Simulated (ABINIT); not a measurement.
# CoO (P1) in ABINIT: single point with PBE

Aim: the single point of CoO with PBE.

Everything below comes from runs of ABINIT 10.8.3 (patched build). Logs are shortened: lines on timing, memory, paths and dates and some standing lists are left out, and cuts for length are marked. The log counts tension as positive stress, the text compression.

### 1 The cell of the first run

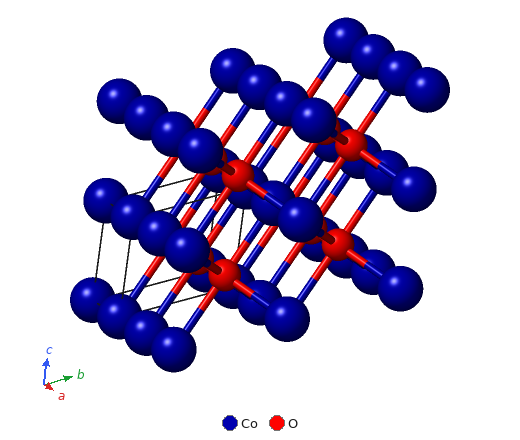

The structure, seen slightly off an axis (cobalt blue, oxygen red).

The cell is a database's computed one.

### 2 Single point, PBE, collinear spin, ferromagnetic start (atoms moved at random, drawn with an rms of 0.05 Å)

The input, run.abi:

```
# Pseudopotentials
pp_dirpath "./"
pseudos "Co.GGA_PBE-JTH.xml, O.GGA_PBE-JTH.xml"

# Structure
acell 3*1.0
rprim
     2.8449251281     1.6425182886     4.6107936168
    -2.8449251281     1.6425182886     4.6107936168
     0.0000000000    -3.2850365771     4.6107936168
ntypat 2
znucl 27 8
natom 2
typat 1 2
xred
    -0.0031710000     0.0001870000     0.0063720000
     0.4702160000     0.5156830000     0.5098730000
chkprim 0
chksymtnons 0
tolsym 1.0e-6

# Plane-wave basis
ecut 26.0
pawecutdg 48.0

# k points
kptopt 1
ngkpt 11 11 11
nshiftk 1
shiftk 0.0 0.0 0.0

# Exchange and correlation
ixc 11

# Bands and occupations
nband 16
occopt 3
tsmear 0.05 eV

# Spin
nsppol 2
spinat
     0.0000000000     0.0000000000     2.0000000000
     0.0000000000     0.0000000000     0.0000000000

# SCF cycle
nstep 100
tolvrs 1.0e-9

# Output
iomode 3
prtwf 0
prtden 0
prteig 0
prtebands 0
enunit 1
```

Potentials or basis: JTH PAW PBE v2.0.

On the command line:

```
$ abinit run.abi > log 2>&1
```

run.abo:

```text
.Version 10.8.3 of ABINIT
 Symmetries : space group P1 (#  1); Bravais aP (primitive triclinic)
================================================================================
 Values of the parameters that define the memory need of the present run
     intxc =       0    ionmov =       0      iscf =      17    lmnmax =      18
     lnmax =       6     mgfft =      27  mpssoang =       3    mqgrid =    3001
     natom =       2  nloc_mem =       2    nspden =       2   nspinor =       1
    nsppol =       2      nsym =       1    n1xccc =       1    ntypat =       2
    occopt =       3   xclevel =       2
       mpw =         843          nfft =       19683          nkpt =         666
 PAW method is used; the additional fine FFT grid is defined by:
   mgfftf=        36    nfftf =     46656
================================================================================
================================================================================

--------------------------------------------------------------------------------
------------- Echo of variables that govern the present computation ------------
--------------------------------------------------------------------------------
 -outvars: echo values of preprocessed input variables --------
            acell      1.0000000000E+00  1.0000000000E+00  1.0000000000E+00 Bohr
              amu      5.89332000E+01  1.59994000E+01
          chkprim           0
      chksymtnons           0
             ecut      2.60000000E+01 Hartree
           enunit           1
                       outvar_i_n : Printing only first  50 k-points.
              ixc          11
                       outvar_i_n : Printing only first  50 k-points.
         kptrlatt       11    0    0      0   11    0      0    0   11
          kptrlen      6.22748493E+01
            natom           2
            nband          16
            ngfft          27      27      27
          ngfftdg          36      36      36
             nkpt         666
           nspden           2
           nsppol           2
            nstep         100
             nsym           1
           ntypat           2
                       prtocc : prtvol=0, do not print more k-points.
                       1.000000  1.000000  1.000000  1.000000  1.000000  1.000000
                       1.000000  1.000000  1.000000  1.000000  1.000000  1.000000
                       0.000000  0.000000  0.000000  0.000000
                       1.000000  1.000000  1.000000  1.000000  1.000000  1.000000
                       1.000000  1.000000  1.000000  1.000000  1.000000  1.000000
                       0.000000  0.000000  0.000000  0.000000
                       1.000000  1.000000  1.000000  1.000000  1.000000  1.000000
                       1.000000  1.000000  1.000000  1.000000  1.000000  1.000000
                       0.000000  0.000000  0.000000  0.000000
                       1.000000  1.000000  1.000000  1.000000  1.000000  1.000000
                       1.000000  1.000000  1.000000  1.000000  1.000000  1.000000
                       0.000000  0.000000  0.000000  0.000000
                       1.000000  1.000000  1.000000  1.000000  1.000000  1.000000
                       1.000000  1.000000  1.000000  1.000000  1.000000  1.000000
                       0.000000  0.000000  0.000000  0.000000
                       1.000000  1.000000  1.000000  1.000000  1.000000  1.000000
                       1.000000  1.000000  1.000000  1.000000  1.000000  1.000000
[... 118 lines left out ...]
                       1.000000  1.000000  1.000000  1.000000  1.000000  1.000000
                       1.000000  1.000000  1.000000  1.000000  1.000000  1.000000
                       0.000000  0.000000  0.000000  0.000000
                       1.000000  1.000000  1.000000  1.000000  1.000000  1.000000
                       1.000000  1.000000  1.000000  1.000000  1.000000  1.000000
                       0.000000  0.000000  0.000000  0.000000
                       1.000000  1.000000  1.000000  1.000000  1.000000  1.000000
                       1.000000  1.000000  1.000000  1.000000  1.000000  1.000000
                       0.000000  0.000000  0.000000  0.000000
                       1.000000  1.000000  1.000000  1.000000  1.000000  1.000000
                       1.000000  1.000000  1.000000  1.000000  1.000000  1.000000
                       0.000000  0.000000  0.000000  0.000000
                       1.000000  1.000000  1.000000  1.000000  1.000000  1.000000
                       1.000000  1.000000  1.000000  1.000000  1.000000  1.000000
                       0.000000  0.000000  0.000000  0.000000
                       prtocc : prtvol=0, do not print more k-points.
           occopt           3
        pawecutdg      4.80000000E+01 Hartree
         pawxcdev           0
           prtden           0
        prtebands           0
           prteig           0
[... 129 lines left out ...]
lattice_volume:   1.2927305E+02
convergence: {deltae: -1.114E-11, res2:  8.816E-10, residm:  1.452E-04, diffor: null, }
etotal    :  -1.62517928E+02
entropy   :   0.00000000E+00
fermie    :   3.87294321E-01
cartesian_stress_tensor: # hartree/bohr^3
- [  5.59804053E-07,   6.68641135E-06,  -2.79918297E-07, ]
- [  6.68641135E-06,   1.95386724E-06,   1.05227476E-05, ]
- [ -2.79918297E-07,   1.05227476E-05,   9.72930708E-06, ]
pressure_GPa:  -1.2007E-01
xred      :
- [ -3.1710E-03,   1.8700E-04,   6.3720E-03, Co]
- [  4.7022E-01,   5.1568E-01,   5.0987E-01,  O]
cartesian_forces: # hartree/bohr
- [ -1.74419847E-03,  -3.59387592E-04,  -4.40448849E-04, ]
- [  1.74419847E-03,   3.59387592E-04,   4.40448849E-04, ]
force_length_stats: {min:   1.83449801E-03, max:   1.83449801E-03, mean:   1.83449801E-03, }
...

 Integrated electronic and magnetization densities in atomic spheres:
 ------------------------------------------------------------------------------------------------------------
 Radius=ratsph(iatom), smearing ratsm=  0.0000. Diff(up-dn)=approximate z local magnetic moment.
    Atom    Radius    up_density   dn_density  Total(up+dn)  Diff(up-dn)
    1 Co   2.10903     8.916861     6.359061     15.275922     2.557799
    2  O   1.41465     2.405952     2.123300      4.529252     0.282653
 ------------------------------------------------------------------------------------------------------------
  Sum:                11.322813     8.482361     19.805174     2.840452
 Total magnetization (from the atomic spheres):                2.840452
 Total magnetization (exact up - dn):                          2.907251

================================================================================

 ----iterations are completed or convergence reached----

 Mean square residual over all n,k,spin=   54.347E-09; max=  14.522E-05
 reduced coordinates (array xred) for    2 atoms
      -0.003171000000      0.000187000000      0.006372000000
       0.470216000000      0.515683000000      0.509873000000
 rms dE/dt=  4.6093E-03; max dE/dt=  7.4274E-03; dE/dt below (all hartree)
    1       0.007427394582     -0.002407685539      0.000864351873
    2      -0.007739072405      0.002274303709     -0.000836082845

 cartesian coordinates (angstrom) at end:
    1     -0.00505536672705    -0.01367051409635     0.00826647235256
    2     -0.06844918373406    -0.02941924530813     3.64957434584609

 cartesian forces (hartree/bohr) at end:
    1     -0.00174419847112    -0.00035938759158    -0.00044044884933
    2      0.00174419847112     0.00035938759158     0.00044044884933
 frms,max,avg= 1.0591479E-03 1.7441985E-03   1.567E-05  2.545E-05  1.507E-05 h/b

 cartesian forces (eV/Angstrom) at end:
    1     -0.08969029153492    -0.01848045299692    -0.02264879046571
    2      0.08969029153492     0.01848045299692     0.02264879046571
 frms,max,avg= 5.4463576E-02 8.9690292E-02   8.057E-04  1.309E-03  7.747E-04 e/A
 length scales=  1.000000000000  1.000000000000  1.000000000000 bohr
              =  0.529177210544  0.529177210544  0.529177210544 angstroms
 Fermi (or HOMO) energy (eV) =  10.53882   Average Vxc (eV)= -12.07351
 Eigenvalues (   eV  ) for nkpt= 666  k points, SPIN UP:
 kpt#   1, nband= 16, wtk=  0.00075, kpt=  0.0000  0.0000  0.0000 (reduced coord)
 -86.36010  -49.62241  -49.61533  -49.59773   -9.81031    6.91707    6.97382    7.05230
   7.36651    7.44774    7.65188    7.69236    7.70594   11.48019   27.25923   28.50845
 prteigrs : prtvol=0 or 1, do not print more k-points.

 Eigenvalues (   eV  ) for nkpt= 666  k points, SPIN DOWN:
 kpt#   1, nband= 16, wtk=  0.00075, kpt=  0.0000  0.0000  0.0000 (reduced coord)
 -83.31084  -46.64244  -46.63737  -46.63128   -9.31562    7.78106    7.78822    7.83667
   9.41817    9.45302    9.49948   10.62920   10.66057   12.02103   27.16346   29.04171
 prteigrs : prtvol=0 or 1, do not print more k-points.

--- !EnergyTerms
iteration_state     : {dtset: 1, }
comment             : Components of total free energy in Hartree
kinetic             :  1.92263701834602E+01
hartree             :  4.22375322787679E+01
xc                  : -6.00845822636785E+00
Ewald energy        : -1.06644298952782E+02
psp_core            :  3.50719467211106E+00
local_psp           : -1.41777253220043E+02
PAW spherical_terms :  2.69422163116925E+01
internal            : -1.62516696953162E+02
'-kT*entropy'       : -1.23101379940055E-03
total_energy        : -1.62517927966961E+02
total_energy_eV     : -4.42233810980550E+03
...

--- !EnergyTermsDC
iteration_state     : {dtset: 1, }
comment             : '"Double-counting" decomposition of free energy'
band_energy         : -1.40775313251989E+01
Ewald energy        : -1.06644298952782E+02
psp_core            :  3.50719467211106E+00
xc_dc               : -4.04314944040893E+01
PAW spherical_terms : -4.87056740393803E+00
internal            : -1.62516697413897E+02
'-kT*entropy'       : -1.23101379940055E-03
total_energy_dc     : -1.62517928427697E+02
total_energy_dc_eV  : -4.42233812234275E+03
...

--- !EnergyTermsWithPAWCore
iteration_state     : {dtset: 1, }
comment             : 'Components of total free energy, including PAW core contributions'
Total energy        : -1.46867132554102E+03
Total energy DC     : -1.46867132600176E+03
Total energy (eV)   : -3.99645827076937E+04
Total energy DC (eV): -3.99645827202309E+04
...

 Cartesian components of stress tensor (hartree/bohr^3)
  sigma(1 1)=  5.59804053E-07  sigma(3 2)=  1.05227476E-05
  sigma(2 2)=  1.95386724E-06  sigma(3 1)= -2.79918297E-07
  sigma(3 3)=  9.72930708E-06  sigma(2 1)=  6.68641135E-06

-Cartesian components of stress tensor (GPa)         [Pressure= -1.2007E-01 GPa]
- sigma(1 1)=  1.64700039E-02  sigma(3 2)=  3.09589924E-01
- sigma(2 2)=  5.74847589E-02  sigma(3 1)= -8.23548061E-03
- sigma(3 3)=  2.86246097E-01  sigma(2 1)=  1.96721014E-01

== END DATASET(S) ==============================================================
================================================================================

 -outvars: echo values of variables after computation  --------
            acell      1.0000000000E+00  1.0000000000E+00  1.0000000000E+00 Bohr
           etotal     -1.6251792843E+02
            fcart     -1.7441984711E-03 -3.5938759158E-04 -4.4044884933E-04
                       1.7441984711E-03  3.5938759158E-04  4.4044884933E-04
            rprim      2.8449251281E+00  1.6425182886E+00  4.6107936168E+00
                      -2.8449251281E+00  1.6425182886E+00  4.6107936168E+00
                       0.0000000000E+00 -3.2850365771E+00  4.6107936168E+00
           strten      5.5980405271E-07  1.9538672418E-06  9.7293070777E-06
                       1.0522747647E-05 -2.7991829650E-07  6.6864113547E-06
           xangst     -5.0553667271E-03 -1.3670514096E-02  8.2664723526E-03
                      -6.8449183734E-02 -2.9419245308E-02  3.6495743458E+00
             xred     -3.1710000000E-03  1.8700000000E-04  6.3720000000E-03
                       4.7021600000E-01  5.1568300000E-01  5.0987300000E-01
 Calculation completed.
```

Wall time 19 min (1 thread of Arm Neoverse V1, shared host); peak memory 0.53 GiB.

Results:

- Free energy: -4422.3381 eV
- Pressure: -0.1 GPa
- Largest force: 0.094 eV/Å
- Band gap on the k mesh: none (metal or under the smearing width)
- Net moment: 2.91 μB per cell
- Site moments: Co +2.56; O +0.28 μB
- Valence electrons inside the program's atomic spheres: Co 15.28; O 4.53

Forces on the atoms (eV/Å):
```
Co  -0.090 -0.018 -0.023
O    0.090  0.018  0.023
```

Stress tensor (GPa, compression positive):
```
-0.02 -0.20  0.01
-0.20 -0.06 -0.31
 0.01 -0.31 -0.29
```

Levels at points of the mesh, in eV from the Fermi level:
Spin up:
| k point | band 10 | band 11 | band 12 | band 13 | band 14 | band 15 | band 16 |
| --- | --- | --- | --- | --- | --- | --- | --- |
| (0.00, 0.00, 0.00) | -3.09 | -2.89 | -2.85 | -2.83 | 0.94 | 16.72 | 17.97 |
Spin down:
```csv
k point,band 7,band 8,band 9,band 10,band 11,band 12,band 13,band 14
"(0.00, 0.00, 0.00)",-2.75,-2.70,-1.12,-1.09,-1.04,0.09,0.12,1.48
```

Caveat: a cell with one magnetic atom can't hold antiferromagnetic order, which such compounds often take; semilocal functionals often make such compounds metallic where correlation or magnetic order opens a gap, which also shifts bond lengths.
